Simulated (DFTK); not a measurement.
System: rocksalt RbBr, space group Fm-3m (No. 225), 2 atoms in the primitive cell. The cell is scaled uniformly. Level of theory: PBEsol, dojo.nc.sr.pbesol.v0_4_1.standard.upf (PBEsol), no spin polarisation, no spin-orbit coupling, 7×7×7 k mesh, 789 eV cutoff, Fermi-Dirac smearing of 0.05 eV; code DFTK.

At a = 6.854 Å the lowest conduction level lies 4.21 eV (Γ) above the valence top at Γ.

**How does this level move from a = 6.714 Å to a = 6.988 Å?**

Γ falls by 0.27 eV. A straight line against ln V has a slope of −2.3 eV at Γ.

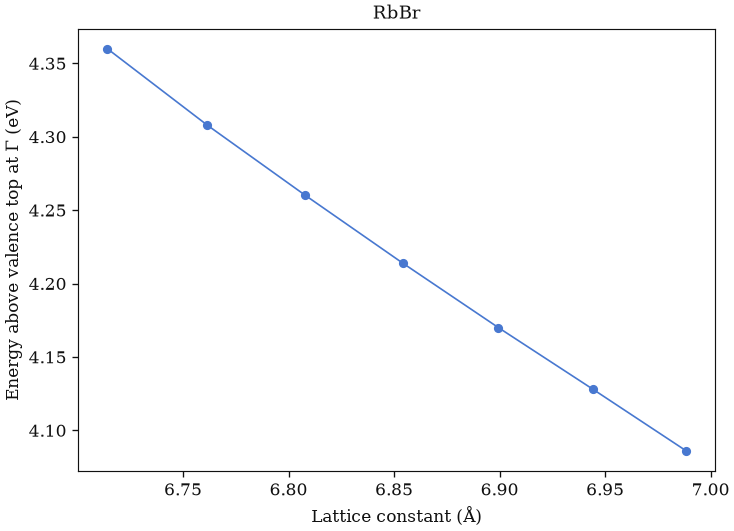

Lowest conduction level at Γ, counted from the valence-band top at Γ.

```csv
cell,Γ (eV),pressure (GPa)
a = 6.714 Å,4.36,0.9
a = 6.761 Å,4.31,0.6
a = 6.808 Å,4.26,0.2
a = 6.854 Å,4.21,−0.1
a = 6.899 Å,4.17,−0.3
a = 6.944 Å,4.13,−0.5
a = 6.988 Å,4.09,−0.7
```

Spin-orbit coupling is left out, which matters for Br. LDA, GGA and most meta-GGA functionals understate gaps.

Cost: 7 timed runs behind this (PBEsol single point; inputs of 2 atoms) took 30 s to 2.6 min of wall time each (median 34 s), on one thread of AMD EPYC 7R43 (Zen 3) or Intel Xeon 6975P-C (Granite Rapids). Launch command: `julia --threads=1 run.jl`. The hosts were shared, so the times are rough.
